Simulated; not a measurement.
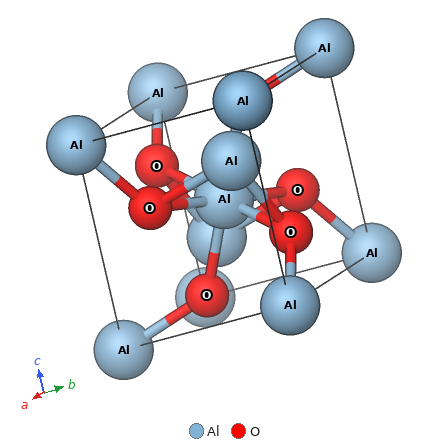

System: Al₂O₃, space group R-3 (No. 148). The picture shows the cell.

Starting cell:
```
CELL_PARAMETERS angstrom
2.38566 1.37736 4.43090
-2.38566 1.37736 4.43090
0.00000 -2.75473 4.43090
ATOMIC_POSITIONS crystal
Al 0.00000 0.00000 0.00000
Al 0.50000 0.50000 0.50000
Al 0.69367 0.69367 0.69367
Al 0.30633 0.30633 0.30633
O 0.39552 0.10868 0.72085
O 0.89132 0.27915 0.60448
O 0.27915 0.60448 0.89132
O 0.72085 0.39552 0.10868
O 0.10868 0.72085 0.39552
O 0.60448 0.89132 0.27915
```

Displacement pattern for amplitude 1 (x, y, z for each atom, in the order of the cell):
```json
{"atom": "Al1", "x": "0.00", "y": "0.00", "z": "1.00"}
{"atom": "Al2", "x": "0.00", "y": "0.00", "z": "-0.23"}
{"atom": "Al3", "x": "0.00", "y": "0.00", "z": "-0.54"}
{"atom": "Al4", "x": "0.00", "y": "0.00", "z": "-0.54"}
{"atom": "O5", "x": "0.12", "y": "0.05", "z": "0.09"}
{"atom": "O6", "x": "-0.02", "y": "-0.13", "z": "0.09"}
{"atom": "O7", "x": "-0.10", "y": "0.08", "z": "0.09"}
{"atom": "O8", "x": "-0.10", "y": "0.08", "z": "0.09"}
{"atom": "O9", "x": "-0.02", "y": "-0.13", "z": "0.09"}
{"atom": "O10", "x": "0.12", "y": "0.05", "z": "0.09"}
```

How it was computed, with an electronic-structure code: a normal mode of the cell frozen into a crystal at growing amplitude, by plane-wave density functional theory with PAW datasets, free energies less that of the undisturbed cell; scalar-relativistic. Level: LDA, no spin polarisation.

wave cutoff 420 eV; k mesh 6×6×6; occupations Gaussian; smearing width 0.05 eV; k shift (0, 0, 0) (mesh steps); start relaxed.

The points at mode amplitude −0.15, −0.05, 0.1 and 0.2 follow from computed ones by symmetry.

Describe the result: the energy change against mode amplitude. The mode amplitude takes the values −0.200, −0.150, −0.100, −0.050, 0.000, 0.025, 0.050, 0.075, 0.100, 0.125, 0.150, 0.175, 0.200 Å.

The energy rises on both sides of the starting structure, which is therefore the lowest of these points. The energy change is 277.5 meV/cell at mode amplitude −0.200 Å and 277.5 meV/cell at 0.200 Å; the lowest computed point is at mode amplitude 0.000 Å (0.0 meV/cell), and no other minimum shows. The harmonic force constant k (E = k x²/2 near the start) is 13.9 eV/Å². The phonon wavenumber is 284 cm⁻¹.

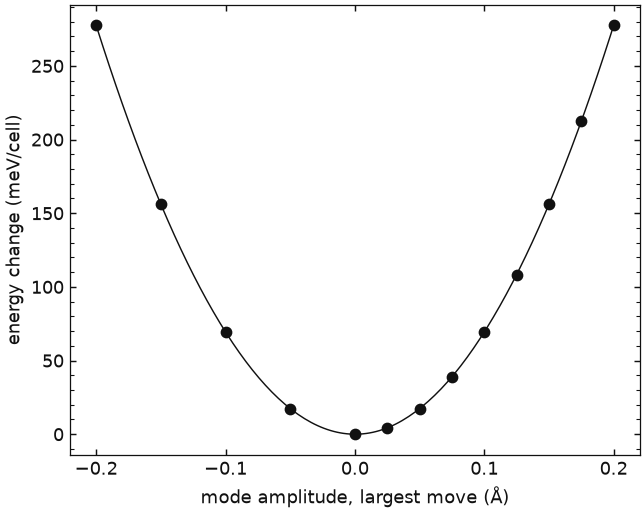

Cost: 9 of the runs behind this (LDA single point; inputs of 10 atoms) took 2.8 to 6.7 s of wall time each (median 4.2 s), on 2 threads of virtual AMD Turin (Zen 5). Launch command: `dft run input.yaml --threads 2 --pin off --max-ram 5120MiB --backend cpu --events-out ev --progress --plain --runs-dir out`. The hosts were shared, and the program was a development build.
